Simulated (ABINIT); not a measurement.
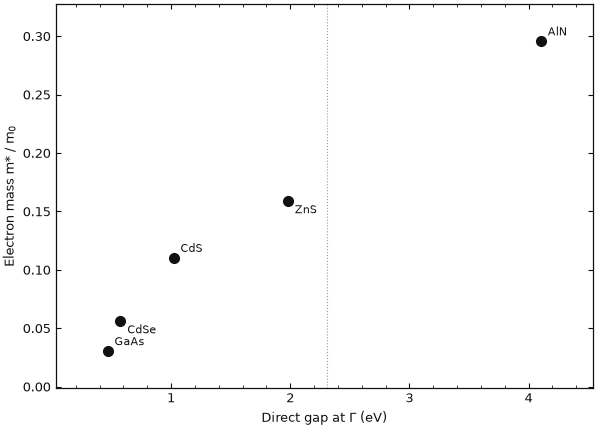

Electron mass at the conduction-band bottom at Γ (harmonic mean of the principal masses, from density-functional perturbation theory in ABINIT) against the direct gap on the same cell, functional and potentials, for wurtzite compounds. No spin polarisation, no spin-orbit coupling; potentials: PseudoDojo NC SR LDA v0.4.1 standard, PseudoDojo NC SR PBE v0.4.1 standard and PseudoDojo NC SR PBEsol v0.4.1 standard.

```csv
compound,functional,a (Å),gap at Γ (eV),m*/m0
GaAs,PBE,3.994,0.467,0.031
CdSe,PBEsol,4.300,0.575,0.056
CdS,LDA,4.077,1.021,0.111
ZnS,LDA,3.811,1.981,0.159
AlN,PBEsol,3.113,4.104,0.296
```

> MgTe (LDA, a = 4.520 Å) has a gap of 2.309 eV (dotted line). Estimate its electron mass.

The two-band k·p rule m0/m* = 1 + Ep/Eg turns each pair into an energy Ep: GaAs 14.7, CdSe 9.6, CdS 8.2, ZnS 10.5 and AlN 9.8 eV, with a median of 9.8 eV. Ep varies from compound to compound, so the gap fixes the mass only roughly. With the median, m*/m0 = 1/(1 + 9.8/2.309) = 0.191. The run gives 0.162 (Ep = 12.0 eV), so the estimate is 18 % high.

This Ep is only what the two-band rule gives at this level of theory; tabulated Kane energies are larger. An understated gap makes such a mass too light. Spin-orbit coupling is left out, which matters for Te, Se and As. The usual form of GaAs is zincblende. The usual form of ZnS is zincblende, though both occur.

Cost: 12 timed runs behind this (inputs of 4 atoms) took 20 s to 21 min of wall time each (median 2.9 min), on one thread of various AMD EPYC, Arm Neoverse and Intel Xeon processors. For example: LDA single point (3 runs), 2.2 to 3.1 min each; PBE single point, 2.8 min; PBEsol single point (2 runs), 39 s to 5.8 min each. Launch command: `abinit run.abi > log 2>&1`. This isn't a like-for-like benchmark. The hosts were shared with other jobs, which can slow a run.
